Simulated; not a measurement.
InSe: geometry relaxation (part 2 of 2)

Continued. System: InSe (R3m, 4 atoms in the cell). Method: DFT r2SCAN+D3(BJ), scalar-relativistic, plane waves, PAW, no spin polarisation; cutoff 500 eV, 12×12×12 k-mesh, Gaussian smearing of 0.05 eV. The structure derives from an entry of the Crystallography Open Database.

Geometry of the input (Å; fractional positions):
```
2.0146  1.1631  8.3736
-2.0146  1.1631  8.3736
0.0000  -2.3262  8.3736
In 0.0000  0.0000  0.0000
In 0.1113  0.1113  0.1113
Se 0.6153  0.6153  0.6153
Se 0.8293  0.8293  0.8293
```

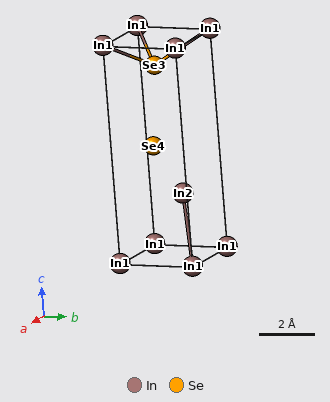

Figure 1. The geometry at step 2 of the log (ball-and-stick view of the reduced cell, seen slightly off an axis; atoms are numbered from 1 in the order of the input).

Log, continued:
```
SCF iter   1: F=—  HF=-22183.147480 eV  |F-HF|=—  |Δ(HF+E_count)|=         —  Δρ=6.56e-3  dr2=4.77e-2  dr2_τ=8.36e-2  ethr=7.89e-5  ⟨swp⟩=1.4  Hψ=29270  notcnv=0
preconditioner: auto → Resta (q_TF=auto, 2.425 Å⁻¹)  ε∞=3.1  [insulator: Δε(μ)=0.684 eV  Ē_g=14.712 eV  σ=0.050 eV  W_gap=1.00  n_scr=30 (ndim 8)  ℏωp=21.1 eV  f_vac=0.091  D(μ)=0.00/eV (n_scr^D=0)  ε∞_Penn≈3.1]
SCF iter   2: F=—  HF=-22183.167965 eV  |F-HF|=—  |Δ(HF+E_count)|=   2.05e-2  Δρ=2.94e-3  dr2=6.41e-3  dr2_τ=1.89e-4  ethr=7.89e-5  ⟨swp⟩=3.0  Hψ=12013  notcnv=0
SCF iter   3: F=—  HF=-22183.168498 eV  |F-HF|=—  |Δ(HF+E_count)|=   5.34e-4  Δρ=7.09e-4  dr2=4.22e-4  dr2_τ=3.69e-5  ethr=1.10e-5  ⟨swp⟩=2.0  Hψ=12472  notcnv=0
SCF iter   4: F=—  HF=-22183.168879 eV  |F-HF|=—  |Δ(HF+E_count)|=   3.81e-4  Δρ=2.21e-4  dr2=5.56e-5  dr2_τ=1.76e-6  ethr=7.27e-7  ⟨swp⟩=2.0  Hψ=12096  notcnv=0
SCF iter   5: F=—  HF=-22183.168914 eV  |F-HF|=—  |Δ(HF+E_count)|=   3.49e-5  Δρ=6.08e-5  dr2=7.45e-6  dr2_τ=2.67e-7  ethr=9.58e-8  ⟨swp⟩=2.0  Hψ=12096  notcnv=0
SCF iter   6: F=—  HF=-22183.168913 eV  |F-HF|=—  |Δ(HF+E_count)|=   7.31e-7  Δρ=2.44e-5  dr2=1.05e-6  dr2_τ=5.88e-8  ethr=1.28e-8  ⟨swp⟩=2.0  Hψ=12096  notcnv=0
SCF iter   7: F=—  HF=-22183.168917 eV  |F-HF|=—  |Δ(HF+E_count)|=   3.85e-6  Δρ=8.39e-6  dr2=1.61e-7  dr2_τ=3.97e-9  ethr=1.81e-9  ⟨swp⟩=2.0  Hψ=8316  notcnv=0
SCF iter   8: F=—  HF=-22183.168917 eV  |F-HF|=—  |Δ(HF+E_count)|=   7.78e-8  Δρ=2.03e-6  dr2=9.19e-9  dr2_τ=2.10e-10  ethr=2.78e-10  ⟨swp⟩=2.0  Hψ=8336  notcnv=0
SCF iter   9: F=—  HF=-22183.168917 eV  |F-HF|=—  |Δ(HF+E_count)|=   1.79e-9  Δρ=7.14e-7  dr2=6.40e-10  dr2_τ=1.12e-11  ethr=1.10e-12  ⟨swp⟩=3.2  Hψ=24975  notcnv=0
SCF iter  10: F=-22183.168917 eV  HF=-22183.168917 eV  |F-HF|=1.82e-11  |Δ(HF+E_count)|=  1.53e-10  Δρ=1.67e-7  dr2=2.85e-11  dr2_τ=7.98e-13  ethr=1.10e-12  ⟨swp⟩=4.0  Hψ=21828  notcnv=0
the search or the solves at the SCF's close seem to have found levels that the self-consistency loop had missed (the run counts 6). By its estimate they hold under 1e-12 electrons; where the run keeps them, the occupations were computed again with them
SCF 3 converged in 10 iterations: F = -22183.168917 eV  dr2 = 2.85e-11
relax step   3: F+E_penalty+E_count = -22183.16891701 eV  Δ(F+E_penalty+E_count) = -9.659e-3 eV  max|allowed force component| = 7.482e-3 eV/Å  Δτ_max = 0.0434 Å  P = +0.063 GPa  Ω = 117.724 Å³  energy of the carried Pulay correction = +2.515e-18 eV  fix = [volume]  reactions: volume +0.063 GPa  (10 SCF iters, accepted)
Initial wavefunctions: pseudopotential atomic-orbital guess (no wavefunctions were taken with the density)
iter 1 solved again at ethr=1.11e-7 eV; its pass at ethr=3.10e-3 eV (dr2=6.42e-5 eV) is discarded
SCF iter   1: F=—  HF=-22183.168912 eV  |F-HF|=—  |Δ(HF+E_count)|=         —  Δρ=9.57e-6  dr2=2.75e-9  dr2_τ=3.47e-9  ethr=1.11e-7  ⟨swp⟩=3.0  Hψ=44189  notcnv=0
eigensolver tolerance schedule: the retry pair's looser diagonalisation over-reported the residual by 23327.83 of it (diagonalisation noise at 5.00 of the residual, at the tolerance the schedule requests for it); recorded, not acted on — ethr = c·dr2/N_el stays at c = 1.0e-1
preconditioner: auto → Resta (q_TF=auto, 2.425 Å⁻¹)  ε∞=3.1  [insulator: Δε(μ)=0.801 eV  Ē_g=14.707 eV  σ=0.050 eV  W_gap=1.00  n_scr=30 (ndim 8)  ℏωp=21.1 eV  f_vac=0.090  D(μ)=0.00/eV (n_scr^D=0)  ε∞_Penn≈3.1]
SCF iter   2: F=—  HF=-22183.168916 eV  |F-HF|=—  |Δ(HF+E_count)|=   3.78e-6  Δρ=4.84e-6  dr2=7.93e-10  dr2_τ=7.33e-9  ethr=4.75e-12  ⟨swp⟩=3.6  Hψ=14641  notcnv=0
SCF iter   3: F=—  HF=-22183.168916 eV  |F-HF|=—  |Δ(HF+E_count)|=   1.51e-7  Δρ=1.90e-6  dr2=1.05e-10  dr2_τ=1.14e-9  ethr=1.10e-12  ⟨swp⟩=5.9  Hψ=26189  notcnv=0
SCF iter   4: F=-22183.168916 eV  HF=-22183.168916 eV  |F-HF|=0.00e0  |Δ(HF+E_count)|=   2.81e-8  Δρ=8.70e-8  dr2=1.16e-11  dr2_τ=8.61e-13  ethr=1.00e-12  ⟨swp⟩=4.0  Hψ=19120  notcnv=0
SCF 4 converged in 4 iterations: F = -22183.168916 eV  dr2 = 1.16e-11
relax step   4: F+E_penalty+E_count = -22183.16891592 eV  Δ(F+E_penalty+E_count) = +1.084e-6 eV  max|allowed force component| = 7.484e-3 eV/Å  Δτ_max = 0.0000 Å  P = +0.064 GPa  Ω = 117.724 Å³  fix = [volume]  reactions: volume +0.064 GPa  stress off target by 8.70e-2 GPa on what of the cell is left free  SCF on the basis re-selected at this cell (its energy is not comparable with the rows above)  (4 SCF iters)
basis re-selected at this cell: Δ(F+E_penalty+E_count) = +1.084e-6 eV, ΔP = +0.000 GPa vs the last step (what re-selecting the basis moved, of the pressure what is left beyond the Pulay correction that the steps carried, after the strain that the cell walked since its last selection, with what the two solves' SCF thresholds leave and, on support functions, any second-order correction that the steps lacked; it is no measure of the basis error at this ecutwfc). This SCF's stress stands 8.70e-2 GPa from its target on what of the cell is left free (relax.cell.stress_tol is 2.00e-1 GPa) and its largest allowed force component is 7.48e-3 eV/Å (relax.f_tol is 2.00e-2 eV/Å): within both
SCF converged after 4 iterations
Free energy (F): -22183.168916 eV
Harris-Foulkes:  -22183.168916 eV  (|F-HF|=0.00e0)
Internal energy: -22183.168916 eV  (E = F + TS)
E sigma→0 (E₀):  -22183.168916 eV
Fermi energy:    7.397167 eV
--- Per-component energies (eV) ---
  E_band       = -959.624732
  E_kinetic    = 723.037296
  E_local      = -7938.242715  (includes V_loc(G=0)·N_el)
  E_nonlocal   = -454.865706
  E_hartree    = 3661.202477
  E_xc         = -597.969954
  E_vxc        = -424.137769  (∫ρ·V_xc dr)
  E_paw        = -12219.669528  (= ΣΔE_a)
  E_vpaw       = -212.987799  (= ΣTr[D̂ρ^β])
  E_aug_tail   = -0.000401  (compensation charges beyond the density's cutoff)
  E_vtau       = 25.167533  (kinetic-family band-sum trace: ∫τ·v_τ [+ j·A + Jᵃ·Aᵃ] dr)
  E_ewald      = -5354.495780
  E_disp       = -0.566157  (pairwise vdW)
  E_core_change = -1.598449  (= ΣΔE_core)
  E_smearing   = -0.000000  (= −TS)
  E_closure    = 0.000000  (closes the sum)
  Σ components = -22183.168916   (vs F -22183.168916, Δ=0.00e0)
--- Forces (eV/Å), atoms counted from 1 ---
  atom   1  In     0.00000000     0.00000000    -0.00748410
  atom   2  In     0.00000000    -0.00000000     0.00585902
  atom   3  Se     0.00000000    -0.00000000     0.00406243
  atom   4  Se     0.00000000     0.00000000    -0.00243743
  max |Σ_I F_I| component: 7.07e-8 eV/Å
--- Stress (GPa, compression-positive) ---
        0.020063       0.000000       0.000000
        0.000000       0.020063      -0.000000
        0.000000      -0.000000       0.150507
  P = ⅓ Tr σ = 0.0635 GPa (0.635 kbar)
--- Band table (eV; the first three rows and the last of 189) ---
  k-point 0: bands = ["-41.2665", "-41.2665", "-41.2629", "-41.2629", "-41.2354", "-41.2354", "-41.2331", "-41.2331", "-41.2230", "-41.2210", "-8.3922", "-8.1922", "-8.1922", "-8.1021", "-8.1021", "-8.0875", "-8.0875", "-7.8935", "-7.8935", "-7.8841", "-7.0315", "-6.6083", "0.5212", "3.6347", "5.5005", "5.5736", "5.5736", "5.6569", "5.6569", "8.9596", "9.5014", "11.6053", "11.6053", "12.7602", "12.8840"]
  k-point 1: bands = ["-41.2665", "-41.2664", "-41.2629", "-41.2629", "-41.2354", "-41.2354", "-41.2331", "-41.2331", "-41.2230", "-41.2210", "-8.3928", "-8.2207", "-8.1908", "-8.1344", "-8.0969", "-8.0894", "-8.0840", "-7.9194", "-7.8941", "-7.8460", "-6.9496", "-6.5412", "0.5745", "3.5031", "5.0246", "5.3819", "5.4799", "5.5817", "5.8019", "9.1545", "9.8755", "11.1976", "11.6795", "12.5476", "12.8957"]
  k-point 2: bands = ["-41.2665", "-41.2664", "-41.2629", "-41.2629", "-41.2354", "-41.2354", "-41.2331", "-41.2331", "-41.2230", "-41.2210", "-8.4002", "-8.2796", "-8.2083", "-8.1881", "-8.0947", "-8.0827", "-8.0736", "-7.9360", "-7.8959", "-7.8048", "-6.7312", "-6.3581", "0.7113", "3.0924", "4.1931", "5.0761", "5.2526", "5.3763", "5.9292", "9.4257", "10.0313", "11.0452", "11.8413", "11.9762", "13.3007"]
  k-point 188: bands = ["-41.2665", "-41.2665", "-41.2629", "-41.2629", "-41.2354", "-41.2354", "-41.2331", "-41.2331", "-41.2230", "-41.2210", "-8.3920", "-8.1924", "-8.1924", "-8.1019", "-8.1019", "-8.0875", "-8.0875", "-7.8934", "-7.8933", "-7.8933", "-6.8703", "-6.7778", "0.8781", "2.6699", "5.4968", "5.4968", "5.7405", "5.7405", "6.9965", "7.7978", "9.5260", "11.5248", "11.5248", "13.0128", "13.0128"]
--- Relaxed structure (3 steps of the walk, 2 accepted, 1 SCFs on fresh bases) ---
  F+E_penalty+E_count = -22183.16891592 eV   max|allowed force component| = 7.484e-3 eV/Å   (the final SCF, on the basis selected at the relaxed cell)
  cell:  # Å, volume = 117.7238 Å³
    - [2.01193569879023, 1.1615916172720469, 8.395480149054691]
    - [-2.01193569879023, 1.1615916172720469, 8.395480149054691]
    - [4.874259607391904e-35, -2.3231832345942243, 8.395480149047755]
  atoms:
    - { symbol: In, position: [0.00043153900030456414, 0.00043153900030456414, 0.00043153900030456366] }
    - { symbol: In, position: [0.1109163402579587, 0.1109163402579587, 0.11091634025795868] }
    - { symbol: Se, position: [0.6170288123152973, 0.6170288123152973, 0.6170288123152972] }
    - { symbol: Se, position: [0.8276233084264397, 0.8276233084264397, 0.8276233084264396] }
```

Trajectory as extended XYZ (Å, eV, eV/Å), 4 frames, from step=1 to step=4:
```
4
Lattice="2.0146 1.1631 8.3736 -2.0146 1.1631 8.3736 0.0000 -2.3262 8.3736" Properties=species:S:1:pos:R:3:forces:R:3 step=1 energy=-22183.15926 pressure_GPa=-0.71
In    0.0000    0.0000    0.0008    0.0000   0.0000  -0.1439
In    0.0000    0.0000    2.7969    0.0000   0.0000   0.1395
Se    0.0000    0.0000   15.4568    0.0000   0.0000   0.2565
Se    0.0000    0.0000   20.8334    0.0000   0.0000  -0.2522
4
Lattice="2.0113 1.1612 8.4005 -2.0113 1.1612 8.4005 0.0000 -2.3225 8.4005" Properties=species:S:1:pos:R:3:forces:R:3 step=2 energy=-22183.12513 pressure_GPa=1.83 accepted=F
In    0.0000    0.0000    0.0415    0.0000   0.0000   0.0366
In    0.0000    0.0000    2.7642    0.0000   0.0000  -0.0376
Se    0.0000    0.0000   15.6439    0.0000   0.0000  -0.4868
Se    0.0000    0.0000   20.7639    0.0000   0.0000   0.4878
4
Lattice="2.0119 1.1616 8.3955 -2.0119 1.1616 8.3955 0.0000 -2.3232 8.3955" Properties=species:S:1:pos:R:3:forces:R:3 step=3 energy=-22183.16892 pressure_GPa=0.06
In    0.0000    0.0000    0.0109    0.0000   0.0000  -0.0075
In    0.0000    0.0000    2.7936    0.0000   0.0000   0.0059
Se    0.0000    0.0000   15.5408    0.0000   0.0000   0.0041
Se    0.0000    0.0000   20.8449    0.0000   0.0000  -0.0024
4
Lattice="2.0119 1.1616 8.3955 -2.0119 1.1616 8.3955 0.0000 -2.3232 8.3955" Properties=species:S:1:pos:R:3:forces:R:3 step=4 energy=-22183.16892 pressure_GPa=0.06
In    0.0000    0.0000    0.0109    0.0000   0.0000  -0.0075
In    0.0000    0.0000    2.7936    0.0000   0.0000   0.0059
Se    0.0000    0.0000   15.5408    0.0000   0.0000   0.0041
Se    0.0000    0.0000   20.8449    0.0000   0.0000  -0.0024
```

Key numbers:

| quantity | value |
| --- | --- |
| outcome | converged |
| space group (tolerance 0.01 Å) | R3m (160) |
| electrons treated | 58 |
| free energy | −22183.1689 eV |
| Fermi energy | 7.397 eV |
| gap on the k-point mesh | 0.80 eV |
| pressure | 0.06 GPa |
| final volume | 117.72 Å³ |
| largest force (length of the vector) at the end | 0.007 eV/Å |
| final cell | a = 8.711 Å, b = 8.711 Å, c = 8.711 Å, α = 26.71°, β = 26.71°, γ = 26.71° |
| hardware | 4 threads of Arm Neoverse V1, 24 GiB of memory available, shared host |
| wall time | 3.4 min (CPU time 13 min) |
| peak memory | 1.2 GiB |

Notes:

Notes on the run: the dispersion correction has no parameters fitted for this combination and takes those fitted for r2SCAN with other terms.
